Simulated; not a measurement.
System: TaSe₂ (space group P-3m1).

Calculation: plane-wave DFT, no spin polarisation; energies at scaled volumes of the given cell, shape and fractions fixed, counted from the fit's minimum, third-order Birch-Murnaghan fit. All runs: no spin polarisation.

- k mesh: 9×9×4
- occupations: Fermi–Dirac
- smearing width: 0.05 eV
- potentials: built-in PAW
- wave cutoff: 420 eV

Settings that differ: rPW86-PBE + rVV10: density cutoff 2100 eV; PBE + D4: density cutoff 1680 eV.

What does the calculation give for the energy against volume, with one curve for each functional? The cases: rPW86-PBE + rVV10; PBE + D4.

The fitted equilibrium volumes, smallest first, are PBE + D4 23.242, rPW86-PBE + rVV10 24.230 Å³/atom. The fitted bulk moduli, smallest first, are rPW86-PBE + rVV10 96.7, PBE + D4 104.5 GPa.

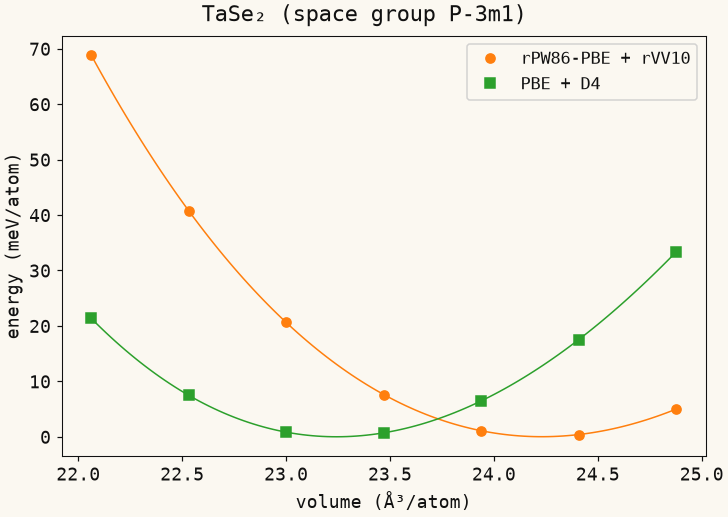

Limits of the calculation: the functional was run on potentials made for another functional (rPW86-PBE + rVV10); the atomic fractions, and in a volume scan the shape, are frozen while scaling, which makes layered, chain and framework solids too stiff.

Timing: 16 timed runs behind this (inputs of 3 atoms) took 1.8 to 19 s of wall time each (median 2.6 s), on 2 threads of Arm Neoverse V2. Of these: PBE+D4 single point (7 runs), 1.8 to 2.7 s each; PBE+D4 equation of state, 16 s. Each time covers all that its run computed. The hosts were shared, so the times are rough. The program was a development build.
